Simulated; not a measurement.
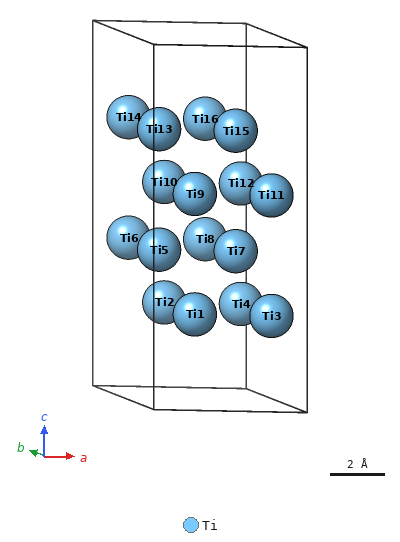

**Figure 1.** The input geometry (spheres-only view of the cell of the calculation, with the vacuum cut short, seen slightly off an axis; atoms are numbered from 1 in the order of the input). An atom can appear more than once, as a periodic image.

# Ti: geometry relaxation (part 1 of 3)

The run: geometry relaxation of Ti (slab, 16 atoms in the cell). Method and program: DFT PBE+D3(BJ), scalar-relativistic, plane waves, PAW, no spin polarisation.

The structure derives from an entry of the Crystallography Open Database. The input holds or restrains some coordinates. It belongs to a series of runs on one base structure; here: clean slab, lower planes held. Figures and captions count atoms from 1; the log counts them from 0 in places.

### The program's output
```
Engine: dft, x86_64-unknown-linux-gnu
Pseudopotentials: kind: paw
Pseudopotential: Ti, paw, valence charge 12, recommended cutoff 420 eV (normal), Ti.paw
Functional definition: PBE
  parameter kappa = 0.804
  parameter beta = 0.06672455060314922
  exchange = pbe_x(kappa = kappa, mu = beta*pi^2/3)
  correlation = pbe_c(beta = beta)
Crystal: 16 atoms, lattice volume = 659.813 Å³
Basis set: ecut = 420 eV, 12929 PW (Γ), exchange–correlation on 80×80×320 points (8 copies of the dense FFT grid, shifted against one another)
Bands: 116, of which v1, the nominal top of the filled ones, is band 96 counted from 1 (95 counted from 0)
Symmetry: 24 space group operations
k-points: 4 of 16 (time reversal used)
Non-local potential: Ti, projectors of the file, l = 0: 3, l = 1: 2, l = 2: 3, l = 3: 1
PAW form: soft (Blöchl's): semilocal exchange-correlation on the pseudo side does not see the compensation charge
PAW one-centre angular grid: Ti, 590 points (default); XC on 64 Gauss nodes
Initial density: superposition of atomic densities (neutral atoms: chi_scale 0, normalization atom), corrected by the library's trained network
Initial wavefunctions: pseudopotential atomic-orbital guess
Functional: x = pbe(κ = 0.804, μ = 0.2195149727645171), c = pbe(β = 0.06672455060314922)
SCF iter   1: F=—  HF=-39994.665618 eV  |F-HF|=—  |Δ(HF+E_count)|=         —  Δρ=7.52e-3  dr2=1.97e0  ethr=1.77e-3  p=0.000 e·Å  D=4.37e-14 V/Å  ΔV_dip=-0.00 eV  dr2_dipole=5.57e-8  V_vac-E_F(+/−)=4.21/4.21 eV  ⟨swp⟩=10.2  Hψ=2312  notcnv=0
efield: sawtooth ramp at fractional position 0.9800 (placed from the atoms, in the widest stretch of the axis that holds none; the zero of the levels goes with the place), width 0.0400; the density the first Hamiltonian is built on has a dipole p = 0.000 e·Å; the dipole correction subtracts the counter field D = 4.37e-14 V/Å, which shifts the + side's vacuum level by -0.00 eV against the − side's; the planar-averaged density in the ramp window peaks in size at 8.8e-5 e/Å³
preconditioner: auto → LDOS  [metal: Δε(μ)=0.037 eV  Ē_g=2.175 eV  σ=0.100 eV  W_gap=0.20  n_scr=112 (ndim 8)  ℏωp=11.6 eV  f_vac=0.520  D(μ)=24.80/eV (n_scr^D=216)  β→1.0]
SCF iter   2: F=—  HF=-39994.639080 eV  |F-HF|=—  |Δ(HF+E_count)|=   2.65e-2  Δρ=3.88e-3  dr2=5.10e-1  ethr=1.03e-3  p=0.000 e·Å  D=1.78e-6 V/Å  ΔV_dip=-0.00 eV  dr2_dipole=9.43e-8  V_vac-E_F(+/−)=4.47/4.47 eV  ⟨swp⟩=2.0  Hψ=604  notcnv=0  defer=16
SCF iter   3: F=—  HF=-39994.626815 eV  |F-HF|=—  |Δ(HF+E_count)|=   1.23e-2  Δρ=6.20e-4  dr2=5.63e-3  ethr=2.66e-4  p=0.000 e·Å  D=1.12e-6 V/Å  ΔV_dip=-0.00 eV  dr2_dipole=2.35e-9  V_vac-E_F(+/−)=4.47/4.47 eV  ⟨swp⟩=2.0  Hψ=511  notcnv=0  defer=18
SCF iter   4: F=—  HF=-39994.627843 eV  |F-HF|=—  |Δ(HF+E_count)|=   1.03e-3  Δρ=2.52e-4  dr2=6.76e-4  ethr=2.93e-6  p=0.000 e·Å  D=1.29e-6 V/Å  ΔV_dip=-0.00 eV  dr2_dipole=1.46e-9  V_vac-E_F(+/−)=4.50/4.50 eV  ⟨swp⟩=2.5  Hψ=621  notcnv=0  defer=5
SCF iter   5: F=—  HF=-39994.627967 eV  |F-HF|=—  |Δ(HF+E_count)|=   1.24e-4  Δρ=1.10e-4  dr2=9.89e-5  ethr=3.52e-7  p=0.000 e·Å  D=4.76e-7 V/Å  ΔV_dip=-0.00 eV  dr2_dipole=2.97e-11  V_vac-E_F(+/−)=4.50/4.50 eV  ⟨swp⟩=2.0  Hψ=575  notcnv=0  defer=5
SCF iter   6: F=-39994.627979 eV  HF=-39994.627978 eV  |F-HF|=6.93e-7  |Δ(HF+E_count)|=   1.10e-5  Δρ=2.41e-5  dr2=4.41e-6  ethr=1.17e-8  p=0.000 e·Å  D=8.01e-8 V/Å  ΔV_dip=-0.00 eV  dr2_dipole=3.71e-16  V_vac-E_F(+/−)=4.51/4.51 eV  ⟨swp⟩=25.2  Hψ=4980  notcnv=0
SCF 1 converged in 6 iterations: F = -39994.627979 eV  dr2 = 4.41e-6
  greatest PAW one-centre occupation: 0.999 electrons in one spin orbital (limit 2), on the Ti atom at site 11 (counted from 0), in its partial waves of l = 0
relax step   1: F+E_penalty+E_count = -39994.62797901 eV  Δ(F+E_penalty+E_count) = +0.000e0 eV  max|allowed force component| = 6.596e-1 eV/Å  Δτ_max = 0.0000 Å  (6 SCF iters, dr2 threshold 2.25e-5 eV, accepted)
Initial density: handed on by an earlier stage of this run
Initial wavefunctions: those handed on with the density
SCF iter   1: F=—  HF=-39995.147733 eV  |F-HF|=—  |Δ(HF+E_count)|=         —  Δρ=1.35e-2  dr2=1.22e1  ethr=3.10e-3  p=0.000 e·Å  D=3.32e-6 V/Å  ΔV_dip=-0.00 eV  dr2_dipole=2.45e0  V_vac-E_F(+/−)=4.52/4.52 eV  ⟨swp⟩=3.5  Hψ=974  notcnv=0  defer=11
efield: sawtooth ramp at fractional position 0.9800 (handed on by an earlier solve), width 0.0400; the density the first Hamiltonian is built on has a dipole p = 0.000 e·Å; the dipole correction subtracts the counter field D = 3.32e-6 V/Å, which shifts the + side's vacuum level by -0.00 eV against the − side's; the planar-averaged density in the ramp window peaks in size at 8.2e-6 e/Å³
preconditioner: auto → LDOS  [metal: Δε(μ)=0.012 eV  Ē_g=2.210 eV  σ=0.100 eV  W_gap=0.07  n_scr=112 (ndim 8)  ℏωp=11.6 eV  f_vac=0.522  D(μ)=29.37/eV (n_scr^D=266)  β→1.0]
SCF iter   2: F=—  HF=-39994.834988 eV  |F-HF|=—  |Δ(HF+E_count)|=   3.13e-1  Δρ=6.69e-3  dr2=1.18e0  ethr=3.10e-3  p=0.031 e·Å  D=8.42e-3 V/Å  ΔV_dip=-0.19 eV  dr2_dipole=4.73e-3  V_vac-E_F(+/−)=4.33/4.52 eV  ⟨swp⟩=2.0  Hψ=722  notcnv=0  defer=15
SCF iter   3: F=—  HF=-39994.725503 eV  |F-HF|=—  |Δ(HF+E_count)|=   1.09e-1  Δρ=2.20e-3  dr2=2.14e-1  ethr=6.12e-4  p=0.017 e·Å  D=4.65e-3 V/Å  ΔV_dip=-0.11 eV  dr2_dipole=5.97e-2  V_vac-E_F(+/−)=4.43/4.54 eV  ⟨swp⟩=3.0  Hψ=814  notcnv=0  defer=15
SCF iter   4: F=—  HF=-39994.712585 eV  |F-HF|=—  |Δ(HF+E_count)|=   1.29e-2  Δρ=7.90e-4  dr2=3.64e-2  ethr=1.11e-4  p=0.016 e·Å  D=4.35e-3 V/Å  ΔV_dip=-0.10 eV  dr2_dipole=1.33e-2  V_vac-E_F(+/−)=4.44/4.54 eV  ⟨swp⟩=2.0  Hψ=584  notcnv=0  defer=15
SCF iter   5: F=—  HF=-39994.712522 eV  |F-HF|=—  |Δ(HF+E_count)|=   6.25e-5  Δρ=1.67e-4  dr2=3.38e-4  ethr=1.90e-5  p=0.015 e·Å  D=4.17e-3 V/Å  ΔV_dip=-0.10 eV  dr2_dipole=4.46e-5  V_vac-E_F(+/−)=4.45/4.54 eV  ⟨swp⟩=1.8  Hψ=480  notcnv=0  defer=15
SCF iter   6: F=—  HF=-39994.712626 eV  |F-HF|=—  |Δ(HF+E_count)|=   1.04e-4  Δρ=5.54e-5  dr2=2.44e-5  ethr=1.76e-7  p=0.015 e·Å  D=4.11e-3 V/Å  ΔV_dip=-0.09 eV  dr2_dipole=4.77e-7  V_vac-E_F(+/−)=4.45/4.55 eV  ⟨swp⟩=3.0  Hψ=663  notcnv=0  defer=15
SCF iter   7: F=-39994.712651 eV  HF=-39994.712652 eV  |F-HF|=1.64e-6  |Δ(HF+E_count)|=   2.63e-5  Δρ=2.03e-5  dr2=6.42e-6  ethr=1.27e-8  p=0.015 e·Å  D=4.04e-3 V/Å  ΔV_dip=-0.09 eV  dr2_dipole=8.41e-7  V_vac-E_F(+/−)=4.46/4.55 eV  ⟨swp⟩=24.5  Hψ=4933  notcnv=0
SCF 2 converged in 7 iterations: F = -39994.712651 eV  dr2 = 6.42e-6
relax step   2: F+E_penalty+E_count = -39994.71265064 eV  Δ(F+E_penalty+E_count) = -8.467e-2 eV  max|allowed force component| = 4.339e-1 eV/Å  Δτ_max = 0.1086 Å  (7 SCF iters, dr2 threshold 2.72e-5 eV, accepted)
iter 1 solved again at ethr=5.07e-4 eV; its pass at ethr=3.10e-3 eV (dr2=9.74e-1 eV) is discarded
SCF iter   1: F=—  HF=-39994.819601 eV  |F-HF|=—  |Δ(HF+E_count)|=         —  Δρ=4.28e-3  dr2=8.20e-1  ethr=5.07e-4  p=0.015 e·Å  D=4.04e-3 V/Å  ΔV_dip=-0.09 eV  dr2_dipole=2.76e-2  V_vac-E_F(+/−)=4.45/4.54 eV  ⟨swp⟩=1.0  Hψ=1254  notcnv=0  defer=18
efield: sawtooth ramp at fractional position 0.9800 (handed on by an earlier solve), width 0.0400; the density the first Hamiltonian is built on has a dipole p = 0.015 e·Å; the dipole correction subtracts the counter field D = 4.04e-3 V/Å, which shifts the + side's vacuum level by -0.09 eV against the − side's; the planar-averaged density in the ramp window peaks in size at 6.1e-6 e/Å³
preconditioner: auto → LDOS  [metal: Δε(μ)=0.024 eV  Ē_g=2.199 eV  σ=0.100 eV  W_gap=0.14  n_scr=112 (ndim 8)  ℏωp=11.6 eV  f_vac=0.519  D(μ)=28.79/eV (n_scr^D=266)  β→1.0]
SCF iter   2: F=—  HF=-39994.782748 eV  |F-HF|=—  |Δ(HF+E_count)|=   3.69e-2  Δρ=2.78e-3  dr2=2.20e-1  ethr=4.27e-4  p=0.005 e·Å  D=1.27e-3 V/Å  ΔV_dip=-0.03 eV  dr2_dipole=5.29e-5  V_vac-E_F(+/−)=4.52/4.55 eV  ⟨swp⟩=2.5  Hψ=658  notcnv=0  defer=18
SCF iter   3: F=—  HF=-39994.771146 eV  |F-HF|=—  |Δ(HF+E_count)|=   1.16e-2  Δρ=8.12e-4  dr2=1.74e-2  ethr=1.15e-4  p=0.009 e·Å  D=2.45e-3 V/Å  ΔV_dip=-0.06 eV  dr2_dipole=9.58e-5  V_vac-E_F(+/−)=4.49/4.55 eV  ⟨swp⟩=2.0  Hψ=632  notcnv=0  defer=18
SCF iter   4: F=—  HF=-39994.769790 eV  |F-HF|=—  |Δ(HF+E_count)|=   1.36e-3  Δρ=2.29e-4  dr2=6.21e-4  ethr=9.08e-6  p=0.009 e·Å  D=2.35e-3 V/Å  ΔV_dip=-0.05 eV  dr2_dipole=4.20e-5  V_vac-E_F(+/−)=4.49/4.55 eV  ⟨swp⟩=3.5  Hψ=729  notcnv=0  defer=18
SCF iter   5: F=—  HF=-39994.769883 eV  |F-HF|=—  |Δ(HF+E_count)|=   9.30e-5  Δρ=6.48e-5  dr2=2.16e-5  ethr=3.23e-7  p=0.008 e·Å  D=2.31e-3 V/Å  ΔV_dip=-0.05 eV  dr2_dipole=1.35e-6  V_vac-E_F(+/−)=4.49/4.54 eV  ⟨swp⟩=2.5  Hψ=617  notcnv=0  defer=18
SCF iter   6: F=-39994.769913 eV  HF=-39994.769911 eV  |F-HF|=1.74e-6  |Δ(HF+E_count)|=   2.87e-5  Δρ=2.24e-5  dr2=5.76e-6  ethr=6.13e-9  p=0.009 e·Å  D=2.34e-3 V/Å  ΔV_dip=-0.05 eV  dr2_dipole=2.93e-7  V_vac-E_F(+/−)=4.49/4.54 eV  ⟨swp⟩=24.8  Hψ=4981  notcnv=0
SCF 3 converged in 6 iterations: F = -39994.769913 eV  dr2 = 5.76e-6
relax step   3: F+E_penalty+E_count = -39994.76991321 eV  Δ(F+E_penalty+E_count) = -5.726e-2 eV  max|allowed force component| = 4.160e-2 eV/Å  Δτ_max = 0.0504 Å  (6 SCF iters, dr2 threshold 1.18e-5 eV, accepted)
SCF iter   1: F=—  HF=-39994.771444 eV  |F-HF|=—  |Δ(HF+E_count)|=         —  Δρ=8.58e-4  dr2=6.06e-2  ethr=7.36e-5  p=0.009 e·Å  D=2.34e-3 V/Å  ΔV_dip=-0.05 eV  dr2_dipole=1.55e-2  V_vac-E_F(+/−)=4.49/4.54 eV  ⟨swp⟩=2.0  Hψ=629  notcnv=0  defer=9
efield: sawtooth ramp at fractional position 0.9800 (handed on by an earlier solve), width 0.0400; the density the first Hamiltonian is built on has a dipole p = 0.009 e·Å; the dipole correction subtracts the counter field D = 2.34e-3 V/Å, which shifts the + side's vacuum level by -0.05 eV against the − side's; the planar-averaged density in the ramp window peaks in size at 5.9e-6 e/Å³
preconditioner: auto → LDOS  [metal: Δε(μ)=0.032 eV  Ē_g=2.202 eV  σ=0.100 eV  W_gap=0.18  n_scr=112 (ndim 8)  ℏωp=11.6 eV  f_vac=0.519  D(μ)=27.69/eV (n_scr^D=254)  β→1.0]
SCF iter   2: F=—  HF=-39994.770369 eV  |F-HF|=—  |Δ(HF+E_count)|=   1.07e-3  Δρ=2.98e-4  dr2=1.71e-3  ethr=3.15e-5  p=0.009 e·Å  D=2.42e-3 V/Å  ΔV_dip=-0.06 eV  dr2_dipole=2.14e-5  V_vac-E_F(+/−)=4.49/4.54 eV  ⟨swp⟩=1.0  Hψ=536  notcnv=0  defer=9
SCF iter   3: F=—  HF=-39994.770346 eV  |F-HF|=—  |Δ(HF+E_count)|=   2.29e-5  Δρ=1.29e-4  dr2=5.49e-4  ethr=8.92e-7  p=0.009 e·Å  D=2.43e-3 V/Å  ΔV_dip=-0.06 eV  dr2_dipole=6.11e-5  V_vac-E_F(+/−)=4.49/4.54 eV  ⟨swp⟩=2.2  Hψ=687  notcnv=0  defer=9
SCF iter   4: F=—  HF=-39994.770323 eV  |F-HF|=—  |Δ(HF+E_count)|=   2.35e-5  Δρ=3.03e-5  dr2=4.21e-5  ethr=2.86e-7  p=0.009 e·Å  D=2.40e-3 V/Å  ΔV_dip=-0.05 eV  dr2_dipole=8.68e-6  V_vac-E_F(+/−)=4.49/4.54 eV  ⟨swp⟩=2.0  Hψ=566  notcnv=0  defer=9
SCF iter   5: F=—  HF=-39994.770378 eV  |F-HF|=—  |Δ(HF+E_count)|=   5.52e-5  Δρ=8.15e-6  dr2=1.98e-6  ethr=2.20e-8  p=0.009 e·Å  D=2.38e-3 V/Å  ΔV_dip=-0.05 eV  dr2_dipole=3.46e-7  V_vac-E_F(+/−)=4.49/4.54 eV  ⟨swp⟩=2.0  Hψ=582  notcnv=0  defer=9
SCF iter   6: F=—  HF=-39994.770379 eV  |F-HF|=—  |Δ(HF+E_count)|=   6.53e-7  Δρ=3.17e-6  dr2=1.98e-7  ethr=1.03e-9  p=0.009 e·Å  D=2.37e-3 V/Å  ΔV_dip=-0.05 eV  dr2_dipole=4.17e-9  V_vac-E_F(+/−)=4.49/4.54 eV  ⟨swp⟩=2.5  Hψ=682  notcnv=0  defer=9
SCF iter   7: F=-39994.770379 eV  HF=-39994.770379 eV  |F-HF|=8.01e-9  |Δ(HF+E_count)|=   1.61e-7  Δρ=1.00e-6  dr2=2.05e-8  ethr=5.21e-11  p=0.009 e·Å  D=2.36e-3 V/Å  ΔV_dip=-0.05 eV  dr2_dipole=1.79e-10  V_vac-E_F(+/−)=4.49/4.54 eV  ⟨swp⟩=18.5  Hψ=3435  notcnv=0
SCF 4 converged in 7 iterations: F = -39994.770379 eV  dr2 = 2.05e-8
relax step   4: F+E_penalty+E_count = -39994.77037900 eV  Δ(F+E_penalty+E_count) = -4.658e-4 eV  max|allowed force component| = 4.266e-3 eV/Å  Δτ_max = 0.0069 Å  (7 SCF iters, accepted)
```

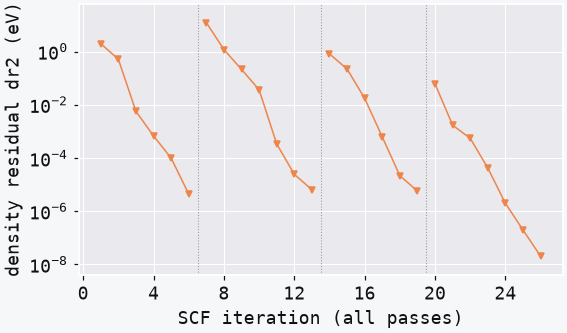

**Figure 2.** Convergence of the self-consistent field: density residual dr2 against the SCF iteration. The dotted lines part the SCF passes of the relaxation: geometry steps, rejected trials and re-solves on a re-selected basis. The passes take 6, 7, 6 and 7 iterations.

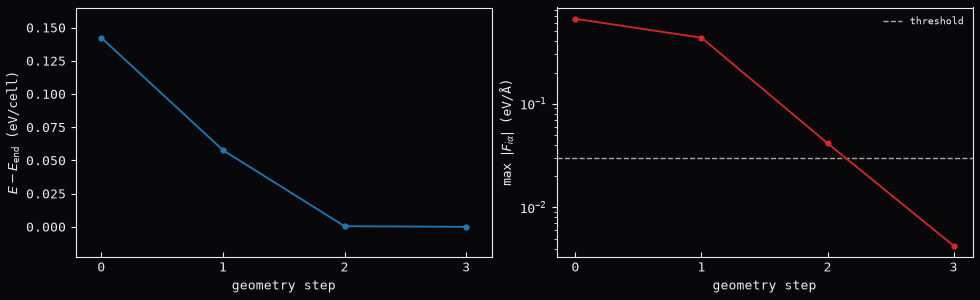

**Figure 3.** Progress of the restrained relaxation, step by step (the first geometry is step 0 here and step 1 in the log).

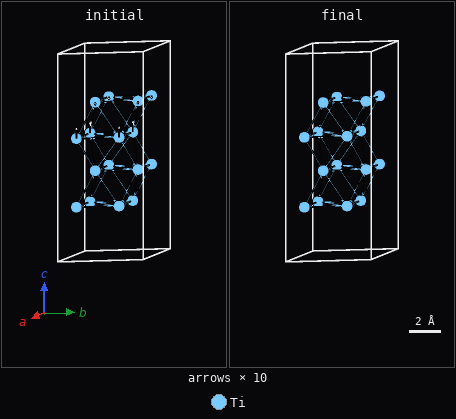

**Figure 4.** Before (left) and after (right) the restrained relaxation, at one scale (ball-and-stick view of the cell of the calculation, with the vacuum cut short, seen slightly off an axis). The white arrows give the displacements, magnified 10 times. Over 3 geometry steps the energy falls by 0.142 eV per cell of the calculation. Largest force component left free by the constraints: 0.66 eV/Å at the start, 0.0043 eV/Å at the end. The largest moves, 0.085 Å, are those of Ti9, Ti10, Ti11 and Ti12. The cell doesn't change. Among the contacts that change: Ti10–Ti13 2.830 → 2.740 Å, Ti5–Ti10 2.830 → 2.899 Å. (Atoms are counted from 1 in the order of the input.)

```
WARN: The output density's exchange-correlation potential varies sharply where the density is thin. Do not read a vacuum level from v_tot or v_xc, or from such a field of the output density. On a cell that repeats whose density bears no net charge and no dipole along the vacuum's axis use v_es (v_loc + v_h of the components); under efield.dipole_correction with no amplitude use v_es + v_field, which holds any external_charges[].barrier, or the levels of the report's work_function block, which leave it out; under a non-zero efield.amplitude the vacuum is tilted and has no level; on a cell that repeats and bears such a dipole with no correction it is tilted too, and efield.dipole_correction with no amplitude gives each side of its ramp a level where efield: is served; in a cell that repeats whose density bears a net charge (total_charge, or a fill off its count) it is curved and has none; of a slab under crystal.periodic whose density bears no net charge use v_es, which has a level on each side, short of where the two are joined; of another it falls or rises all the way out and has none; of a slab beside external_charges read slab_vacuum_level instead, which it has where they leave it neutral. The grid or the basis barely resolves most such structure, and the values can differ between equally converged runs; as a rule a tighter scf.convergence.dr2_threshold does not remove it. Where the density itself ripples (under the LDA too) a higher basis.ecutwfc lessens it. The files hold the spikes' plane waves up to the density's cutoff. Files: v_tot_of_output_density and the like, and their columns of v_z.tsv (output.write_potential); v_xc_of_output_density and the like, and their columns of v_comp_z.tsv (output.write_potential_components). Measured: with its Gaussian average of σ = 0.25 Å subtracted twice, the exchange-correlation potential is over 0.1 eV at 752 of the grid points where the equally averaged density (valence and model cores) is under 1e-3 e/Å³, and 1.12 eV at the most among them, at an averaged density of 3.4e-8 e/Å³. See output.write_potential in the manual, Limitations
SCF converged after 7 iterations
Free energy (F): -39994.770379 eV
Harris-Foulkes:  -39994.770379 eV  (|F-HF|=8.01e-9)
Internal energy: -39994.631487 eV  (E = F + TS)
E sigma→0 (E₀):  -39994.700933 eV
Entropy (-TS):   -0.138892 eV (-8.681 meV/atom)
Fermi energy:    3.133221 eV
Dipole field:    D = 0.002370 V/Å  (p = 0.008643 e·Å, saw-weighted, corrected)
Work function:   Φ+ = 4.4878 eV   Φ− = 4.5420 eV
Levels:          The Fermi level and band energies are counted from a zero that moves with the ramp; work functions are not
--- Per-component energies (eV) ---
  E_band       = -4471.912668
  E_kinetic    = 4364.033618
  E_local      = -175471.373680  (includes V_loc(G=0)·N_el)
  E_nonlocal   = 138.022595
  E_hartree    = 85592.286142
  E_xc         = -1555.150782
  E_vxc        = -1945.115658  (∫ρ·V_xc dr)
  E_paw        = -16766.086421  (= ΣΔE_a)
  E_vpaw       = -2742.075140  (= ΣTr[D̂ρ^β])
  E_aug_tail   = 0.001840  (compensation charges beyond the density's cutoff)
  E_efield     = 0.000010  (sawtooth field / dipole correction)
  E_vefield    = -0.006633  (∫n·V_field dr)
  E_ewald      = 63711.115510
  E_disp       = -7.480319  (pairwise vdW)
  E_smearing   = -0.138892  (= −TS)
  E_closure    = 0.000000  (closes the sum)
  Σ components = -39994.770379   (vs F -39994.770379, Δ=0.00e0)
--- Forces (eV/Å), atoms counted from 1 ---
  atom   1  Ti     0.00000000     0.00000000     0.48632763
  atom   2  Ti     0.00000000     0.00000000     0.48632763
  atom   3  Ti     0.00000000     0.00000000     0.48632763
  atom   4  Ti     0.00000000     0.00000000     0.48632763
  atom   5  Ti    -0.00000000    -0.00000000    -0.49153706
  atom   6  Ti    -0.00000000    -0.00000000    -0.49153706
  atom   7  Ti    -0.00000000    -0.00000000    -0.49153706
  atom   8  Ti    -0.00000000    -0.00000000    -0.49153706
  atom   9  Ti     0.00000000     0.00000000     0.00426630
  atom  10  Ti     0.00000000     0.00000000     0.00426630
  atom  11  Ti     0.00000000     0.00000000     0.00426630
  atom  12  Ti     0.00000000     0.00000000     0.00426630
  atom  13  Ti    -0.00000000    -0.00000000     0.00091984
  atom  14  Ti    -0.00000000    -0.00000000     0.00091984
  atom  15  Ti    -0.00000000    -0.00000000     0.00091984
  atom  16  Ti    -0.00000000    -0.00000000     0.00091984
  max |Σ_I F_I| component: 9.31e-5 eV/Å
--- Band table (eV) ---
```

Time and hardware: a run of the PBE+D3(BJ) relaxation behind this (16 atoms in its input) took 33 s of wall time on 4 threads of Intel Xeon Platinum 8375C (Ice Lake), with a peak memory of 1.5 GiB. The command was `dft run input.yaml --threads 4 --pin off --max-ram 10240MiB --backend cpu --events-out ev --progress --plain --runs-dir out`. The host was shared, and the program was a development build.
